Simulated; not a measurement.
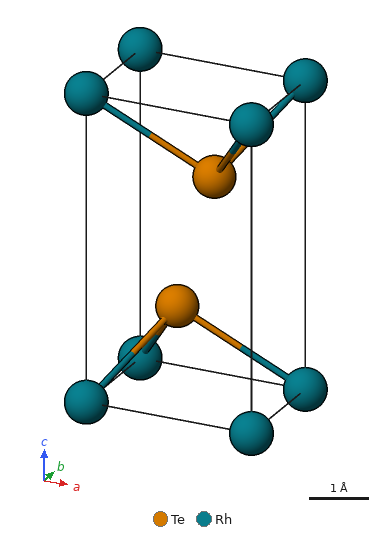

Ball-and-stick representation of a periodic structure, projected slightly off an axis. The conventional unit cell is outlined; an atom on or near a face, edge or corner is repeated at each equivalent position.

Which compound is drawn?

Te2Rh. The cell holds 2 Te, 1 Rh, counting shared atoms by their share.

Which prototype does it follow?

Cadmium iodide (CdI₂, 1T) type.

Describe the environment of the Te atoms.

Three Rh in a trigonal pyramidal arrangement at about 2.6 Å.

Provenance: a structure as deposited in the Crystallography Open Database. Earlier steps of the study may have refined or changed the cell and positions. The program was used for an electronic-structure calculation on it.

Run time: the run behind this (3 atoms in its input) needed 68 s of wall time on one thread (processor not recorded). The program was a development build.
